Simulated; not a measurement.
Read the following structure.

```xyz
24
Lattice="3.8990 0.0000 0.0000 0.0000 3.8990 0.0000 0.0000 0.0000 20.4000" Properties=species:S:1:pos:R:3 pbc="T T T"
Sr    1.9495    1.9495    0.0000
Sr    0.0000    0.0000    6.4321
Sr    1.9495    1.9495    3.7679
Ti    0.0000    0.0000    1.9961
Ti    1.9495    1.9495    8.2039
O     0.0000    0.0000    0.0000
O     0.0000    0.0000    3.9613
O     1.9495    1.9495    6.2387
O     0.0000    1.9495    1.9652
O     1.9495    0.0000    1.9652
O     1.9495    0.0000    8.2348
O     0.0000    1.9495    8.2348
Sr    0.0000    0.0000   10.2000
Sr    1.9495    1.9495   16.6321
Sr    0.0000    0.0000   13.9679
Ti    1.9495    1.9495   12.1961
Ti    0.0000    0.0000   18.4039
O     1.9495    1.9495   10.2000
O     1.9495    1.9495   14.1613
O     0.0000    0.0000   16.4387
O     1.9495    0.0000   12.1652
O     0.0000    1.9495   12.1652
O     0.0000    1.9495   18.4348
O     1.9495    0.0000   18.4348
```

**Characterise the structure given above.**

The solid is Sr$_{3}$Ti$_{2}$O$_{7}$. The atoms follow space group I4/mmm (No. 139); the Bravais lattice is body-centred tetragonal. The cell holds 24 atoms (6 Sr, 4 Ti, 14 O), Z = 2. Each Ti has six O in an octahedral arrangement at 1.95 to 2.00 Å. Sr takes two kinds of site: 2b with twelve O in a cuboctahedral arrangement at 2.76 to 2.77 Å; 4e with nine O at 2.47 to 2.76 Å. O takes three kinds of site: 2a with four Sr and two Ti in a distorted octahedral arrangement (2.76 Å to Sr, 2.00 Å to Ti); 4e with five Sr and one Ti in a distorted octahedral arrangement (2.47 to 2.76 Å to Sr, 1.97 Å to Ti); 8g with four Sr and two Ti in a distorted octahedral arrangement (2.66 to 2.77 Å to Sr, 1.95 Å to Ti). With all bonds counted the structure is a three-dimensional framework. Leaving out the bonds to Sr, what remains is Ti2O7 layers parallel to (001).

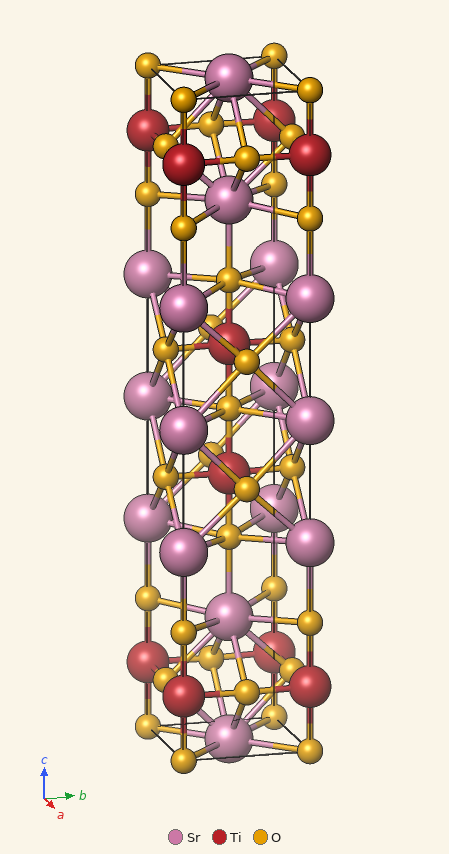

Crystal structure, ball-and-stick style, seen slightly off an axis. The wireframe shows the conventional unit cell. Colours: strontium pink, titanium red, oxygen orange.

Source of the structure: a structure as deposited in the Crystallography Open Database. The atoms were relaxed in a fixed cell with DFT, PBE, plane-wave PAW, scalar-relativistic.

The run behind this (12 atoms in its input) took 1.7 min of wall time on one thread of Intel Xeon Platinum 8259CL (Skylake/Cascade Lake). Command: `dft run input.yaml --threads 1 --pin off --max-ram 2560MiB --backend cpu --events-out ev --progress --plain --runs-dir out`. The host was shared, so the time is rough. The program was a development build.
